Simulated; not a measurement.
System: MnHg, space group Pm-3m (No. 221).

Input of the run:
```
crystal:
  lattice:
    - [3.3150005801, 0.0, 3.3150005801]
    - [0.0, 3.3150005801, 3.3150005801]
    - [0.0, 0.0, 6.6300011602]
  atoms:
    - { symbol: Mn, position: [0.5, 0.5, 0.75], spin: 4.17 }
    - { symbol: Hg, position: [0.0, 0.0, 0.0] }
    - { symbol: Mn, position: [0.5, 0.5, 0.25], spin: -4.17 }
    - { symbol: Hg, position: [0.0, 0.0, 0.5] }
basis:
  ecutwfc: 420
  ecutrho_ratio: 4
kpoints:
  mp_grid: { grid: [10, 10, 10] }
  band_path:
    path:
      - [[0.0, 0.0, 0.0], [0.0, 0.5, 0.0], [0.5, 0.5, 0.0], [0.0, 0.0, 0.0], [1.0, 1.0, 1.0], [0.0, 0.5, 0.0]]
      - [[1.0, 1.0, 1.0], [0.5, 0.5, 0.0]]
    npoints: 6
hamiltonian:
  xc: lda
scf:
  occupations: { method: gaussian, width: 0.05 }
  lower_state_search: "off"
output:
  forces: true
  stress: true
  eigenvalues: true
  populations: true
  eigenstates:
    nscf_kmesh: { grid: [10, 10, 10] }
    top_band: c74
    exchange_couplings: { magnetic: [{ site: 0 }, { site: 2 }] }
    magnetocrystalline_anisotropy: {}
magnetization:
  spin_polarized: true
checkpoint:
  read: start.run
  write: ck
  compress: false
  write_wavefunctions: false
  write_every: 100000
```

Run as:
```bash
dft run input.yaml --threads 4 --pin off --max-ram 9216MiB --backend cpu --events-out ev --progress --plain --runs-dir out
```

Calculation: plane-wave density functional theory, PAW datasets, Gaussian smearing 0.05 eV: exchange couplings of a collinear magnet by the force theorem, energy is minus the sum of J e_i.e_j over ordered pairs of unit vectors (each pair twice, positive J parallel). Level: LDA, collinear spin, no spin-orbit coupling. The state reached is antiferromagnetic.

PAW set soft_2; wave cutoff 420 eV; k mesh 10×10×10.

Predict the exchange couplings J of atom 1 (Mn) to its nearest 10 shells of magnetic neighbours. The cases: 3.31 Å; 4.69 Å; 5.74 Å; 6.63 Å; 7.41 Å; 8.12 Å; 9.38 Å; 9.95 Å 1; 9.95 Å 2; 10.48 Å.

The nearest shell has J = 10.6 meV, which favours parallel moments. The least value, −5.7 meV, is that of 5.74 Å, and the largest, 11.4 meV, that of 4.69 Å. In rising order: 5.74 Å (−5.7), 8.12 Å (−0.9), 9.95 Å 2 (−0.3), 9.38 Å (−0.3), 9.95 Å 1 (0.0), 10.48 Å (0.0), 7.41 Å (1.9), 6.63 Å (2.1), 3.31 Å (10.6), 4.69 Å (11.4), in meV. The number of such neighbours is 6 for 3.31 Å, 12 for 4.69 Å, 8 for 5.74 Å, 6 for 6.63 Å, 24 for 7.41 Å, 24 for 8.12 Å, 12 for 9.38 Å, 6 for 9.95 Å 1, 24 for 9.95 Å 2 and 24 for 10.48 Å. The partner atom is 3 for 3.31 Å, 1 for 4.69 Å, 3 for 5.74 Å, 1 for 6.63 Å, 3 for 7.41 Å, 1 for 8.12 Å, 1 for 9.38 Å, 3 for 9.95 Å 1, 3 for 9.95 Å 2 and 1 for 10.48 Å.

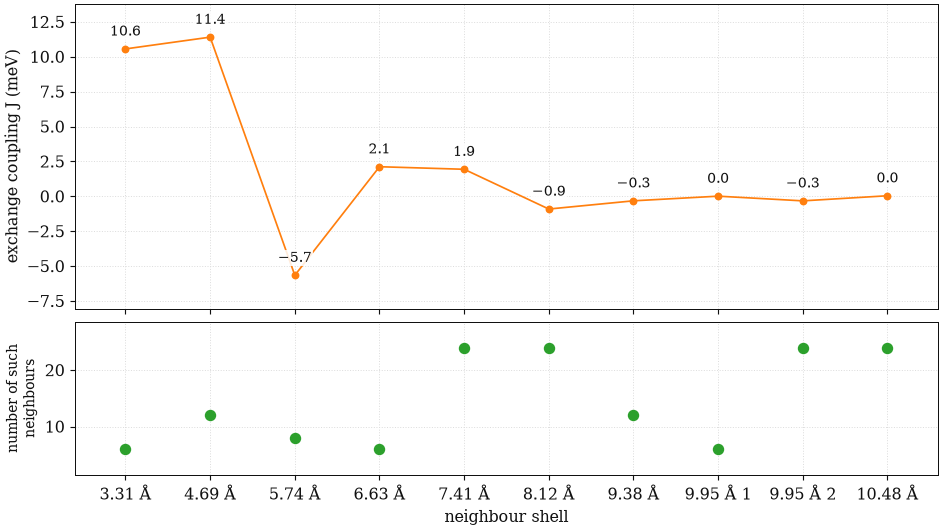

Note: a known weakness of the program can leave such a cell on a higher state; couplings not converged in the mesh; no spin-orbit coupling, which matters for these elements; the saved state is not the lowest.

The LDA single point behind this (4 atoms in its input) took 5 min of wall time on 4 threads of Arm Neoverse V1, with a peak memory of 2.2 GiB. The host was shared with other jobs. The program was a development build.
